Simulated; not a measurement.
The calculation's input:

```
crystal:
  lattice:
    - [10.2620470313, 0.0, 0.0]
    - [0.0, 10.2620470313, 0.0]
    - [0.0, 0.0, 5.2535856]
  atoms:
    - { symbol: Ta, position: [0.64934896, 0.51792142, 0.71978576] }
    - { symbol: Ta, position: [0.98207858, 0.14934896, 0.21978576] }
    - { symbol: Ta, position: [0.41464868, 0.09903823, 0.53374905] }
    - { symbol: Ta, position: [0.90096177, 0.41464868, 0.46625095] }
    - { symbol: Ta, position: [0.81227506, 0.71258946, 0.48457352] }
    - { symbol: Ta, position: [0.21258946, 0.68772494, 0.98457352] }
    - { symbol: Ta, position: [0.85065104, 0.98207858, 0.78021424] }
    - { symbol: Ta, position: [0.71258946, 0.18772494, 0.51542648] }
    - { symbol: Ta, position: [0.59903823, 0.08535132, 0.03374905] }
    - { symbol: Ta, position: [0.14934896, 0.01792142, 0.78021424] }
    - { symbol: Ta, position: [0.35065104, 0.48207858, 0.71978576] }
    - { symbol: Ta, position: [0.78741054, 0.31227506, 0.98457352] }
    - { symbol: Ta, position: [0.48207858, 0.64934896, 0.28021424] }
    - { symbol: Ta, position: [0.08535132, 0.40096177, 0.96625095] }
    - { symbol: Ta, position: [0.31227506, 0.21258946, 0.01542648] }
    - { symbol: Ta, position: [0.51792142, 0.35065104, 0.28021424] }
    - { symbol: Ta, position: [0.01792142, 0.85065104, 0.21978576] }
    - { symbol: Ta, position: [0.40096177, 0.91464868, 0.03374905] }
    - { symbol: Ta, position: [0.68772494, 0.78741054, 0.01542648] }
    - { symbol: Ta, position: [0.91464868, 0.59903823, 0.96625095] }
    - { symbol: Ta, position: [0.09903823, 0.58535132, 0.46625095] }
    - { symbol: Ta, position: [0.28741054, 0.81227506, 0.51542648] }
    - { symbol: Ta, position: [0.18772494, 0.28741054, 0.48457352] }
    - { symbol: Ta, position: [0.58535132, 0.90096177, 0.53374905] }
    - { symbol: Ge, position: [0.7963911, 0.97118537, 0.28380809] }
    - { symbol: Ge, position: [0.52881463, 0.2963911, 0.7838081] }
    - { symbol: Ge, position: [0.02881463, 0.7963911, 0.7161919] }
    - { symbol: Ge, position: [0.47118537, 0.7036089, 0.7838081] }
    - { symbol: Ge, position: [0.97118537, 0.2036089, 0.7161919] }
    - { symbol: Ge, position: [0.2963911, 0.47118537, 0.21619191] }
    - { symbol: Ge, position: [0.2036089, 0.02881463, 0.28380809] }
    - { symbol: Ge, position: [0.7036089, 0.52881463, 0.21619191] }
basis:
  ecutwfc: 420
kpoints:
  mp_grid: { grid: [4, 4, 8] }
hamiltonian:
  xc: pbe
scf:
  occupations: { method: gaussian, width: 0.1 }
output:
  forces: true
  stress: true
  eigenvalues: true
  write_density: true
  write_potential: true
  elf: true
  volumetric_format: npy
relax:
  adjacent_minimum: "off"
  f_tol: 0.01
  max_steps: 80
  cell: { stress_tol: 0.05 }
```

Launched as:

```sh
dft run input.yaml --threads 4 --pin off --max-ram 10240MiB --backend cpu --events-out ev --progress --plain --runs-dir out
```

Below, planes, directions and counts refer to the conventional cell (a = 10.31 Å, b = 10.31 Å, c = 5.27 Å, α = 90.00°, β = 90.00°, γ = 90.00°).

The fields are those of the relaxed geometry.

Space group P4₂/n; a cell that goes back to a database of computed crystals (as listed there, or changed since), not necessarily the ambient phase; started from the database_86 prototype, which need not be the ambient phase.

The calculation used DFT PBE, scalar-relativistic, plane waves, PAW.

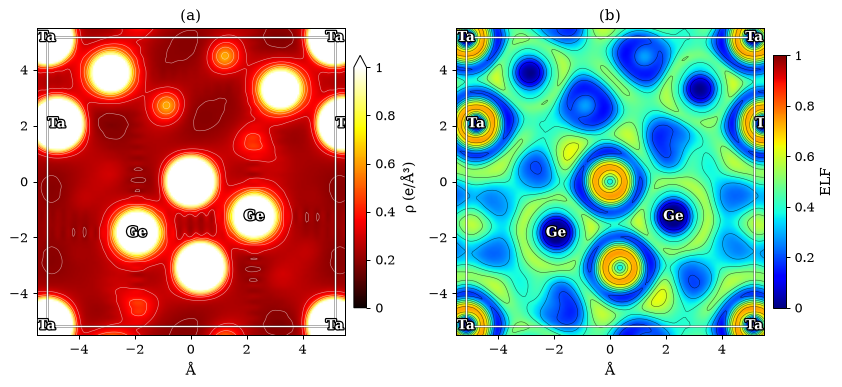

Ta3Ge. (a) valence charge density (pseudo); (b) ELF on the (001) plane of the conventional cell.

In a PAW calculation such maps are meaningful between the atoms, not at the nuclei.

### Describe what can be read from this map.

Atoms in the plane: Ta and Ge.
Atoms just off the plane (Ta, 0.3 Å away and Ge, 0.3 Å away) can leave unmarked features too.
Between the atoms the lowest density in this plane is 0.17 e/Å³.
The features right at Ta lie inside the PAW spheres, where the map follows smoothed inner orbitals and isn't to be read closely.

### Metal or insulator at this level of theory?

It is gapless in this calculation (a metal or semimetal).

Timing: the PBE cell relaxation behind this (32 atoms in its input) took 11 min on 4 threads of Arm Neoverse V2, with a peak memory of 4.7 GiB. The host was shared, so the time is rough. The program was a development build.
